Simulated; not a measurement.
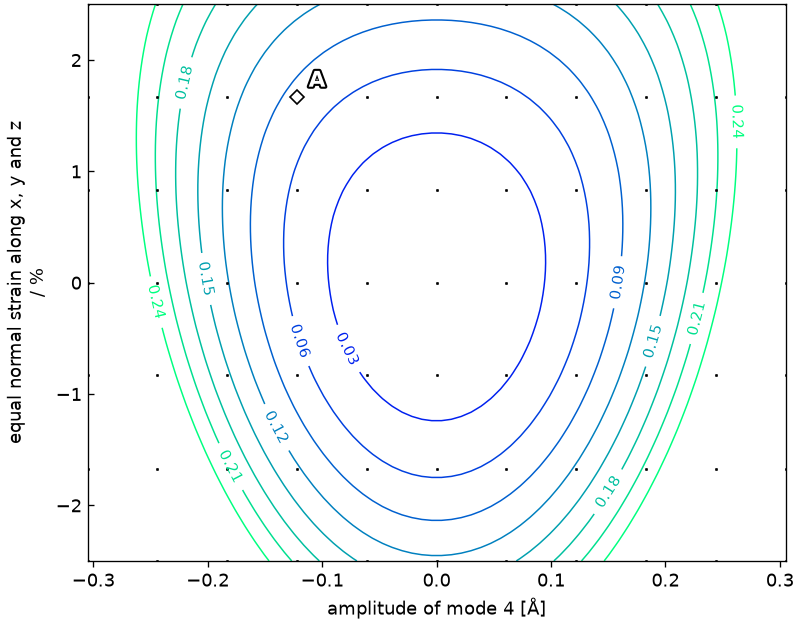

SiRu (Pm-3m, No. 221; 2 atoms in the cell). The energy is mapped over a normal mode and a strain (zone-centre modes of the 2-atom cell of this scan) (x, y and z along the cube axes). First axis: amplitude of mode 4 (221 cm⁻¹), largest displacement in the unstrained cell. Second axis: equal normal strain along x, y and z. Nothing is relaxed (the pattern is fixed in fractional coordinates). Grid: 11 × 7 points; 42 points were computed and 35 follow by symmetry. Points are written as (first, second). All energies are given in eV per cell relative to the lowest grid point. These are results of DFT PBE, scalar-relativistic, plane waves, PAW, not measurements. Settings: cutoff 420 eV, k-mesh 16×16×16, gaussian smearing 0.15 eV, no spin polarisation.

In the figure: contour lines labelled in eV (none above 0.24), dots at the grid points, the point A. Between grid points the surface is interpolated.

> Is A at rest? If not, where is it pushed?

A, at (−0.122 Å, 1.67 %), is not a stationary point. The computed force is 0.62 eV for each Å towards larger values of the first coordinate and 0.045 eV for each 1 % towards smaller values of the second coordinate.

Run time: the run behind this (2 atoms in its input) took 7.4 min of wall time on one thread of Arm Neoverse V1. Command: `dft run input.yaml --threads 1 --pin off --max-ram 2048MiB --backend cpu --events-out ev --progress --plain --runs-dir out`. The host was shared, and the program was a development build.
